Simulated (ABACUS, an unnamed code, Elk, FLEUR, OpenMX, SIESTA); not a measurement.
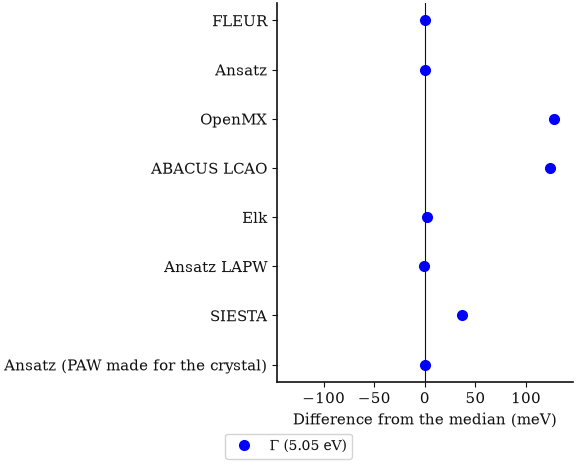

Lowest conduction level at Γ, counted from the valence-band top at Γ, for rocksalt RbCl, space group Fm-3m, 2 atoms in the primitive cell; cubic a = 6.548 Å. Eight runs by six programs used PBE (no spin polarisation, no spin-orbit coupling) on the same cell and 7×7×7 k mesh. The plot shows each result less the median of the plane-wave and all-electron runs, which the legend gives.

How well do the programs agree?

Answer. The plane-wave and all-electron programs (unnamed code, unnamed-code LAPW, the unnamed code (PAW made for the crystal), Elk and FLEUR) agree within 3 meV at this point. SIESTA departs by +37 meV (at Γ), OpenMX departs by +127 meV (at Γ) and ABACUS LCAO departs by +123 meV (at Γ).

| program | kind | valence electrons | Γ (eV) |
| --- | --- | --- | --- |
| unnamed code (PAW made for the crystal) | all-electron | – | 5.050 |
| SIESTA | local basis | 16 | 5.087 |
| unnamed-code LAPW | all-electron | – | 5.050 |
| Elk | all-electron | – | 5.052 |
| ABACUS LCAO | local basis | 16 | 5.173 |
| OpenMX | local basis | 16 | 5.177 |
| unnamed code | plane waves | 16 | 5.051 |
| FLEUR | all-electron | – | 5.050 |

Settings. PAW data sets made for the crystal, fixed occupations (unnamed code). PseudoDojo 0.4 standard (PBE files), Fermi-Dirac smearing of 0.05 eV (SIESTA). all-electron LAPW, Fermi-Dirac smearing of 0.05 eV (unnamed code). all-electron APW+lo, Fermi-Dirac smearing of 0.05 eV (Elk). PseudoDojo NC SR 0.4.1 PBE standard, DZP LCAO (the cutoffs set its grid) basis, Fermi-Dirac smearing of 0.05 eV (ABACUS). OpenMX 2013 PBE set, Rb11.0-s3p2d2, Cl7.0-s2p2d1f1, grid cutoff 300 Ry, Fermi-Dirac smearing of 0.05 eV (OpenMX). Unnamed-code PAW, 420 eV cutoff, Fermi-Dirac smearing of 0.05 eV (unnamed code). all-electron, Fermi-Dirac smearing of 0.05 eV (FLEUR MaX-R8.1 (later development tree)).

LDA, GGA and most meta-GGA functionals understate gaps. SIESTA, OpenMX and ABACUS LCAO: the basis of atomic orbitals isn't converged, which shifts gaps and empty levels. ABACUS LCAO: the atomic orbitals were generated for these runs and aren't a published set.

Run times (inputs of 2 atoms): PBE single point in the unnamed code (2 runs), 1.3 to 3.4 s each on one thread. The times give a sense of scale. The hosts were shared with other jobs. The unnamed code was a development build.
